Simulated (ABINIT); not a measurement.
**Optical-spectrum calculation of CrPbO$_{3}$ (part 2 of 2)**

CrPbO$_{3}$ (Pm-3m, 5 atoms in the cell); Kohn-Sham DFT of a periodic cell, LDA, PseudoDojo NC SR LDA v0.4.1 standard, spin-polarised (ABINIT 10.8.3); cutoff 1088.46 eV, 8×8×8 k-mesh, fermi-dirac of 0.05 eV, collinear spins. The structure derives from a Materials Project entry.

## What the program printed, continued
```
 cartesian forces (eV/Angstrom) at end:
    1     -0.00000000000000    -0.00000000000000    -0.00000000000000
    2     -0.00000000000000    -0.00000000000000    -0.00000000000000
    3     -0.00000000000000    -0.00000000000000    -0.00000000000000
    4     -0.00000000000000    -0.00000000000000    -0.00000000000000
    5     -0.00000000000000    -0.00000000000000    -0.00000000000000
 frms,max,avg= 0.0000000E+00 0.0000000E+00   0.000E+00  0.000E+00  0.000E+00 e/A
 length scales=  1.889726125908  1.889726125908  1.889726125908 bohr
              =  1.000000000000  1.000000000000  1.000000000000 angstroms
 Fermi (or HOMO) energy (hartree) =   0.22275   Average Vxc (hartree)=  -0.45731
 Magnetization (Bohr magneton)=  1.99996764E+00
 Total spin up =  2.39999838E+01   Total spin down =  2.20000162E+01
 Eigenvalues (hartree) for nkpt=  20  k points, SPIN UP:
 kpt#   1, nband= 29, wtk=  0.01563, kpt=  0.0625  0.0625  0.0625 (reduced coord)
  -2.46152   -1.42044   -1.42044   -1.42044   -0.46604   -0.41550   -0.41550   -0.36737
  -0.36737   -0.36733   -0.36170   -0.36170   -0.03212    0.03135    0.03135    0.04099
   0.12503    0.12503    0.13812    0.13934    0.14286    0.14286    0.17055    0.17055
   0.17208    0.23556    0.23556    0.45393    0.46213
      occupation numbers for kpt#   1
   1.00000    1.00000    1.00000    1.00000    1.00000    1.00000    1.00000    1.00000
   1.00000    1.00000    1.00000    1.00000    1.00000    1.00000    1.00000    1.00000
   1.00000    1.00000    1.00000    1.00000    1.00000    1.00000    1.00000    1.00000
   1.00000    0.00094    0.00094    0.00000    0.00000
 prteigrs : prtvol=0 or 1, do not print more k-points.

 Eigenvalues (hartree) for nkpt=  20  k points, SPIN DOWN:
 kpt#   1, nband= 29, wtk=  0.01563, kpt=  0.0625  0.0625  0.0625 (reduced coord)
  -2.38248   -1.34206   -1.34206   -1.34206   -0.46492   -0.41492   -0.41492   -0.36747
  -0.36747   -0.36744   -0.36168   -0.36168   -0.03149    0.03480    0.03480    0.04386
   0.13259    0.13259    0.14007    0.14464    0.14464    0.14602    0.23967    0.24007
   0.24007    0.28735    0.28735    0.45492    0.46270
      occupation numbers for kpt#   1
   1.00000    1.00000    1.00000    1.00000    1.00000    1.00000    1.00000    1.00000
   1.00000    1.00000    1.00000    1.00000    1.00000    1.00000    1.00000    1.00000
   1.00000    1.00000    1.00000    1.00000    1.00000    1.00000    0.00010    0.00008
   0.00008    0.00000    0.00000    0.00000    0.00000
 prteigrs : prtvol=0 or 1, do not print more k-points.

--- !EnergyTerms
iteration_state     : {dtset: 1, }
comment             : Components of total free energy in Hartree
kinetic             :  1.05525432569201E+02
hartree             :  4.52145409488693E+01
xc                  : -4.50218165499902E+01
Ewald energy        : -1.48657388709013E+02
psp_core            :  9.10813433862200E+00
local_psp           : -1.46163841924924E+02
non_local_psp       : -2.87675738498690E+01
internal            : -2.08762513177105E+02
'-kT*entropy'       : -1.12899774531604E-03
total_energy        : -2.08763642174850E+02
total_energy_eV     : -5.68074810133761E+03
band_energy         : -1.74786120251824E+01
...

 Cartesian components of stress tensor (hartree/bohr^3)
  sigma(1 1)=  6.07891959E-04  sigma(3 2)=  0.00000000E+00
  sigma(2 2)=  6.07891959E-04  sigma(3 1)=  0.00000000E+00
  sigma(3 3)=  6.07891959E-04  sigma(2 1)=  0.00000000E+00

-Cartesian components of stress tensor (GPa)         [Pressure= -1.7885E+01 GPa]
- sigma(1 1)=  1.78847989E+01  sigma(3 2)=  0.00000000E+00
- sigma(2 2)=  1.78847989E+01  sigma(3 1)=  0.00000000E+00
- sigma(3 3)=  1.78847989E+01  sigma(2 1)=  0.00000000E+00

================================================================================
== DATASET  2 ==================================================================

--- !DatasetInfo
iteration_state: {dtset: 2, }
dimensions: {natom: 5, nkpt: 20, mband: 39, nsppol: 2, nspinor: 1, nspden: 2, mpw: 4916, }
cutoff_energies: {ecut:  40.0, pawecutdg:  -1.0, }
electrons: {nelect:   4.60000000E+01, charge:   0.00000000E+00, occopt:   3.00000000E+00, tsmear:   1.83746611E-03, }
meta: {optdriver: 0, ionmov: 0, optcell: 0, iscf: -3, paral_kgb: 0, }
...

 mkfilename : getden/=0, take file _DEN from output of DATASET   1.

 Exchange-correlation functional for the present dataset will be:
  LDA: Perdew-Wang 92 LSD fit to Ceperley-Alder data - ixc=7
  J.P.Perdew and Y.Wang, PRB 45, 13244 (1992)

 Real(R)+Recip(G) space primitive vectors, cartesian coordinates (Bohr,Bohr^-1):
 R(1)=  7.4021649  0.0000000  0.0000000  G(1)=  0.1350956  0.0000000  0.0000000
 R(2)=  0.0000000  7.4021649  0.0000000  G(2)=  0.0000000  0.1350956  0.0000000
 R(3)=  0.0000000  0.0000000  7.4021649  G(3)=  0.0000000  0.0000000  0.1350956
 Unit cell volume ucvol=  4.0557976E+02 bohr^3
 Angles (23,13,12)=  9.00000000E+01  9.00000000E+01  9.00000000E+01 degrees

 getcut: wavevector=  0.0000  0.0000  0.0000  ngfft=  45  45  45
         ecut(hartree)=     40.000   => boxcut(ratio)=   2.08785
--------------------------------------------------------------------------------

================================================================================

--- !BeginCycle
iteration_state: {dtset: 2, }
solver: {iscf: -3, nstep: 120, nline: 4, wfoptalg: 0, }
tolerances: {tolwfr: 1.00E-12, }
...

     iter   Etot(hartree)      deltaE(h)  residm     vres2   difmagsph maxmagsph

 SPIN UP channel
 Non-SCF case, kpt    1 (  0.06250  0.06250  0.06250), residuals and eigenvalues=
  9.60E-13  3.30E-13  3.36E-13  3.73E-13  5.01E-13  2.02E-13  2.18E-13  6.55E-13
  7.84E-13  4.46E-13  5.87E-13  5.01E-13  7.98E-13  5.02E-13  7.29E-13  2.67E-13
  5.23E-13  4.56E-13  9.53E-13  4.20E-13  2.94E-13  9.69E-13  6.48E-13  9.17E-13
  7.66E-13  7.70E-13  2.27E-13  8.51E-13  3.26E-13  2.86E-13  5.27E-13  3.78E-13
  3.24E-13  9.50E-13  9.33E-13  5.81E-13  5.17E-10  5.69E-08  3.53E-06
 -2.4615E+00 -1.4204E+00 -1.4204E+00 -1.4204E+00 -4.6604E-01 -4.1550E-01
 -4.1550E-01 -3.6737E-01 -3.6737E-01 -3.6733E-01 -3.6170E-01 -3.6170E-01
 -3.2120E-02  3.1351E-02  3.1351E-02  4.0993E-02  1.2503E-01  1.2503E-01
  1.3812E-01  1.3934E-01  1.4286E-01  1.4286E-01  1.7055E-01  1.7055E-01
  1.7208E-01  2.3556E-01  2.3556E-01  4.5393E-01  4.6213E-01  4.6213E-01
  5.8025E-01  5.8025E-01  5.9932E-01  7.4640E-01  7.5020E-01  7.5020E-01
  8.3835E-01  8.8380E-01  8.8380E-01
 prteigrs : prtvol=0 or 1, do not print more k-points.

 SPIN DOWN channel
 Non-SCF case, kpt    1 (  0.06250  0.06250  0.06250), residuals and eigenvalues=
  3.33E-13  2.65E-13  2.91E-13  3.50E-13  5.00E-13  1.79E-13  1.95E-13  7.43E-13
  7.34E-13  4.36E-13  6.11E-13  6.33E-13  5.20E-13  2.77E-13  7.42E-13  6.87E-13
  3.98E-13  1.91E-13  9.69E-13  9.87E-13  3.49E-13  4.04E-13  5.89E-13  4.24E-13
  5.00E-13  2.62E-13  5.75E-13  3.74E-13  8.07E-13  2.45E-13  6.37E-13  6.26E-13
  5.51E-13  5.78E-13  8.08E-13  1.33E-12  1.17E-09  1.37E-06  1.02E-05
 -2.3825E+00 -1.3421E+00 -1.3421E+00 -1.3421E+00 -4.6492E-01 -4.1492E-01
 -4.1492E-01 -3.6747E-01 -3.6747E-01 -3.6744E-01 -3.6168E-01 -3.6168E-01
 -3.1490E-02  3.4797E-02  3.4797E-02  4.3857E-02  1.3259E-01  1.3259E-01
  1.4007E-01  1.4464E-01  1.4464E-01  1.4602E-01  2.3967E-01  2.4007E-01
  2.4007E-01  2.8735E-01  2.8735E-01  4.5491E-01  4.6270E-01  4.6270E-01
  5.8162E-01  5.8162E-01  6.1920E-01  7.6014E-01  7.6477E-01  7.6477E-01
  8.4432E-01  8.9303E-01  8.9309E-01
 prteigrs : prtvol=0 or 1, do not print more k-points.

--- !ResultsGS
iteration_state: {dtset: 2, }
comment   : Summary of ground state results
lattice_vectors:
- [  7.4021649,   0.0000000,   0.0000000, ]
- [  0.0000000,   7.4021649,   0.0000000, ]
- [  0.0000000,   0.0000000,   7.4021649, ]
lattice_lengths: [   7.40216,    7.40216,    7.40216, ]
lattice_angles: [ 90.000,  90.000,  90.000, ] # degrees, (23, 13, 12)
lattice_volume:   4.0557976E+02
convergence: {deltae:  0.000E+00, res2:  0.000E+00, residm:  9.982E-13, diffor:  0.000E+00, }
etotal    :  -2.08763642E+02
entropy   :   0.00000000E+00
fermie    :   2.22750274E-01
cartesian_stress_tensor: null
pressure_GPa: null
xred      :
- [  5.0000E-01,   5.0000E-01,   5.0000E-01, Pb]
- [  0.0000E+00,   0.0000E+00,   0.0000E+00, Cr]
- [  5.0000E-01,   0.0000E+00,   0.0000E+00,  O]
- [  0.0000E+00,   5.0000E-01,   0.0000E+00,  O]
- [  0.0000E+00,   0.0000E+00,   5.0000E-01,  O]
cartesian_forces: null
force_length_stats: {min: null, max: null, mean: null, }
...

 Integrated electronic and magnetization densities in atomic spheres:
 ------------------------------------------------------------------------------------------------------------
 Radius=ratsph(iatom), smearing ratsm=  0.0000. Diff(up-dn)=approximate z local magnetic moment.
    Atom    Radius    up_density   dn_density  Total(up+dn)  Diff(up-dn)
    1 Pb   2.00000     5.022672     5.029260     10.051932    -0.006589
    2 Cr   2.00000     6.758004     4.892303     11.650307     1.865701
    3  O   2.00000     3.054034     3.063230      6.117264    -0.009196
    4  O   2.00000     3.054034     3.063230      6.117264    -0.009196
    5  O   2.00000     3.054034     3.063230      6.117264    -0.009196
 ------------------------------------------------------------------------------------------------------------
  Sum:                20.942777    19.111253     40.054030     1.831523
 Total magnetization (from the atomic spheres):                1.831523
 Total magnetization (exact up - dn):                          1.999968

================================================================================

 ----iterations are completed or convergence reached----

 Mean square residual over all n,k,spin=   54.166E-14; max=  99.822E-14
 reduced coordinates (array xred) for    5 atoms
       0.500000000000      0.500000000000      0.500000000000
       0.000000000000      0.000000000000      0.000000000000
       0.500000000000      0.000000000000      0.000000000000
       0.000000000000      0.500000000000      0.000000000000
       0.000000000000      0.000000000000      0.500000000000

 cartesian coordinates (angstrom) at end:
    1      1.95852850000000     1.95852850000000     1.95852850000000
    2      0.00000000000000     0.00000000000000     0.00000000000000
    3      1.95852850000000     0.00000000000000     0.00000000000000
    4      0.00000000000000     1.95852850000000     0.00000000000000
    5      0.00000000000000     0.00000000000000     1.95852850000000
 length scales=  1.889726125908  1.889726125908  1.889726125908 bohr
              =  1.000000000000  1.000000000000  1.000000000000 angstroms
 Eigenvalues (hartree) for nkpt=  20  k points, SPIN UP:
 kpt#   1, nband= 39, wtk=  0.01563, kpt=  0.0625  0.0625  0.0625 (reduced coord)
  -2.46152   -1.42044   -1.42044   -1.42044   -0.46604   -0.41550   -0.41550   -0.36737
  -0.36737   -0.36733   -0.36170   -0.36170   -0.03212    0.03135    0.03135    0.04099
   0.12503    0.12503    0.13812    0.13934    0.14286    0.14286    0.17055    0.17055
   0.17208    0.23556    0.23556    0.45393    0.46213    0.46213    0.58025    0.58025
   0.59932    0.74640    0.75020    0.75020    0.83835    0.88380    0.88380
      occupation numbers for kpt#   1
   1.00000    1.00000    1.00000    1.00000    1.00000    1.00000    1.00000    1.00000
   1.00000    1.00000    1.00000    1.00000    1.00000    1.00000    1.00000    1.00000
   1.00000    1.00000    1.00000    1.00000    1.00000    1.00000    1.00000    1.00000
   1.00000    0.00094    0.00094    0.00000    0.00000    0.00000    0.00000    0.00000
   0.00000    0.00000    0.00000    0.00000    0.00000    0.00000    0.00000
 prteigrs : prtvol=0 or 1, do not print more k-points.

 Eigenvalues (hartree) for nkpt=  20  k points, SPIN DOWN:
 kpt#   1, nband= 39, wtk=  0.01563, kpt=  0.0625  0.0625  0.0625 (reduced coord)
  -2.38248   -1.34206   -1.34206   -1.34206   -0.46492   -0.41492   -0.41492   -0.36747
  -0.36747   -0.36744   -0.36168   -0.36168   -0.03149    0.03480    0.03480    0.04386
   0.13259    0.13259    0.14007    0.14464    0.14464    0.14602    0.23967    0.24007
   0.24007    0.28735    0.28735    0.45491    0.46270    0.46270    0.58162    0.58162
   0.61920    0.76014    0.76477    0.76477    0.84432    0.89303    0.89309
      occupation numbers for kpt#   1
   1.00000    1.00000    1.00000    1.00000    1.00000    1.00000    1.00000    1.00000
   1.00000    1.00000    1.00000    1.00000    1.00000    1.00000    1.00000    1.00000
   1.00000    1.00000    1.00000    1.00000    1.00000    1.00000    0.00010    0.00008
   0.00008    0.00000    0.00000    0.00000    0.00000    0.00000    0.00000    0.00000
   0.00000    0.00000    0.00000    0.00000    0.00000    0.00000    0.00000
 prteigrs : prtvol=0 or 1, do not print more k-points.

--- !EnergyTerms
iteration_state     : {dtset: 2, }
comment             : Components of total free energy in Hartree
kinetic             :  1.05525430056996E+02
hartree             :  4.52145409488693E+01
xc                  : -4.50218165499902E+01
Ewald energy        : -1.48657388709013E+02
psp_core            :  9.10813433862200E+00
local_psp           : -1.46163841924924E+02
non_local_psp       : -2.87675727065452E+01
internal            : -2.08762514545985E+02
'-kT*entropy'       : -1.12899774727022E-03
total_energy        : -2.08763643543732E+02
...

--- !EnergyTermsDC
iteration_state     : {dtset: 2, }
comment             : '"Double-counting" decomposition of free energy'
band_energy         : -1.74786121096630E+01
Ewald energy        : -1.48657388709013E+02
psp_core            :  9.10813433862200E+00
xc_dc               : -5.17346466970391E+01
internal            : -2.08762513177093E+02
'-kT*entropy'       : -1.12899774727022E-03
total_energy_dc     : -2.08763642174841E+02
...

================================================================================
== DATASET  3 ==================================================================

--- !DatasetInfo
iteration_state: {dtset: 3, }
dimensions: {natom: 5, nkpt: 20, mband: 35, nsppol: 2, nspinor: 1, nspden: 2, mpw: 4916, }
cutoff_energies: {ecut:  40.0, pawecutdg:  -1.0, }
electrons: {nelect:   4.60000000E+01, charge:   0.00000000E+00, occopt:   3.00000000E+00, tsmear:   1.83746611E-03, }
meta: {optdriver: 8, wfk_task: 7, }
...

 mkfilename : getwfk/=0, take file _WFK from output of DATASET   2.

 Exchange-correlation functional for the present dataset will be:
  LDA: Perdew-Wang 92 LSD fit to Ceperley-Alder data - ixc=7
  J.P.Perdew and Y.Wang, PRB 45, 13244 (1992)

--------------------------------------------------------------------------------

 Computation of velocity matrix elements (DDK)

 Parameters extracted from the Abinit header:
    ecut:     40.0
    nkpt:    512
    mband:   39
    nsppol:  2
    nspinor: 1
    useylm:  0
    inclvkb: 2
    bmin: 1, bmax: 39
    Computing diagonal and off-diagonal matrix elements
    Between band index bmin: 1, bmax: 39

== END DATASET(S) ==============================================================
================================================================================

 -outvars: echo values of variables after computation  --------
            acell      1.8897261259E+00  1.8897261259E+00  1.8897261259E+00 Bohr
           etotal1    -2.0876364217E+02
           etotal2    -2.0876364217E+02
           etotal3     0.0000000000E+00
            fcart1    -0.0000000000E+00 -0.0000000000E+00 -0.0000000000E+00
                      -0.0000000000E+00 -0.0000000000E+00 -0.0000000000E+00
                      -0.0000000000E+00 -0.0000000000E+00 -0.0000000000E+00
                      -0.0000000000E+00 -0.0000000000E+00 -0.0000000000E+00
                      -0.0000000000E+00 -0.0000000000E+00 -0.0000000000E+00
            fcart3     0.0000000000E+00  0.0000000000E+00  0.0000000000E+00
                       0.0000000000E+00  0.0000000000E+00  0.0000000000E+00
                       0.0000000000E+00  0.0000000000E+00  0.0000000000E+00
                       0.0000000000E+00  0.0000000000E+00  0.0000000000E+00
                       0.0000000000E+00  0.0000000000E+00  0.0000000000E+00
            rprim      3.9170570000E+00  0.0000000000E+00  0.0000000000E+00
                       0.0000000000E+00  3.9170570000E+00  0.0000000000E+00
                       0.0000000000E+00  0.0000000000E+00  3.9170570000E+00
           strten1     6.0789195949E-04  6.0789195949E-04  6.0789195949E-04
                       0.0000000000E+00  0.0000000000E+00  0.0000000000E+00
           strten3     0.0000000000E+00  0.0000000000E+00  0.0000000000E+00
                       0.0000000000E+00  0.0000000000E+00  0.0000000000E+00
           xangst      1.9585285000E+00  1.9585285000E+00  1.9585285000E+00
                       0.0000000000E+00  0.0000000000E+00  0.0000000000E+00
                       1.9585285000E+00  0.0000000000E+00  0.0000000000E+00
                       0.0000000000E+00  1.9585285000E+00  0.0000000000E+00
                       0.0000000000E+00  0.0000000000E+00  1.9585285000E+00
             xred      5.0000000000E-01  5.0000000000E-01  5.0000000000E-01
                       0.0000000000E+00  0.0000000000E+00  0.0000000000E+00
                       5.0000000000E-01  0.0000000000E+00  0.0000000000E+00
                       0.0000000000E+00  5.0000000000E-01  0.0000000000E+00
                       0.0000000000E+00  0.0000000000E+00  5.0000000000E-01
 Calculation completed.
```

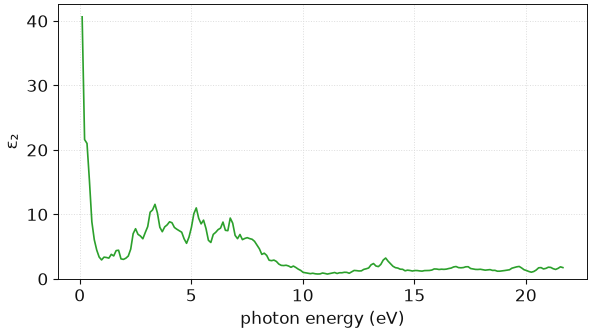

Imaginary part of the dielectric function (first component that the program prints). The highest peak, 40.6, lies at 0.11 eV.

The run was set up as follows.

## Input
```
ndtset 3

pp_dirpath "./"
pseudos "Pb.upf, Cr.upf, O.upf"

acell 3*1.0 Angstrom
rprim
     3.9170570000     0.0000000000     0.0000000000
     0.0000000000     3.9170570000     0.0000000000
     0.0000000000     0.0000000000     3.9170570000
ntypat 3
znucl 82 24 8
natom 5
typat 1 2 3 3 3
xred
            1/2            1/2            1/2
            0.0            0.0            0.0
            1/2            0.0            0.0
            0.0            1/2            0.0
            0.0            0.0            1/2

ecut 1088.455450 eV

ngkpt 8 8 8
nshiftk 1
shiftk 0.5 0.5 0.5
istwfk *1

ixc 7

occopt 3
tsmear 0.05 eV

nsppol 2
spinat
     0.0000000000     0.0000000000     0.0000000000
     0.0000000000     0.0000000000     3.0000000000
     0.0000000000     0.0000000000     0.0000000000
     0.0000000000     0.0000000000     0.0000000000
     0.0000000000     0.0000000000     0.0000000000

nstep 80

iomode 3
prteig 0
prtebands 0

nband1 29
tolvrs1 1.0e-12
prtden1 1
prtwf1 0
kptopt1 1

iscf2 -3
getden2 1
nband2 39
nbdbuf2 4
tolwfr2 1.0e-12
nstep2 120
prtden2 0
kptopt2 1

optdriver3 8
wfk_task3 "wfk_optics_fullbz"
getwfk3 2
nband3 35
kptopt3 1
prtevk3 1
inclvkb3 2
```

## File optic.abi
```
&FILES
 ddkfile_1 = 'runo_DS3_1_EVK.nc',
 ddkfile_2 = 'runo_DS3_2_EVK.nc',
 ddkfile_3 = 'runo_DS3_3_EVK.nc',
 wfkfile = 'runo_DS3_WFK.nc'
/
&PARAMETERS
 broadening = 0.003675,
 domega = 0.002,
 maxomega = 0.8,
 scissor = 0.000000,
 tolerance = 0.002
/
&COMPUTATIONS
 num_lin_comp = 1,
 lin_comp = 11,
 num_nonlin_comp = 0
/
```

Launch command:
```bash
mpirun --bind-to none -np 4 abinit run.abi > log 2>&1
optic optic.abi > optic.log 2>&1
```

## Summary

- outcome: converged
- space group (tolerance 0.01 Å): Pm-3m (221)
- electrons treated: 46
- free energy: −5680.7481 eV
- Fermi energy: 6.061 eV
- net moment of the cell: 2.00 μB
- pressure: −17.88 GPa
- largest force (length of the vector): under 0.001 eV/Å
- hardware: 4 threads of AMD EPYC (Zen 5), 32 GiB of memory available, shared host
- wall time: 2.2 min (CPU time 8.8 min)
- peak memory: 4.5 GiB

## Notes

Further notes kept with the run: Slow version without MPI-IO support. Processors send data to master. Points of doubt noted for this run: cutoff too low for stress; no intraband term. Spin–orbit coupling is left out, which matters for Pb. The cell is under a tension of 17.9 GPa at this level, so it is not at its equilibrium volume.
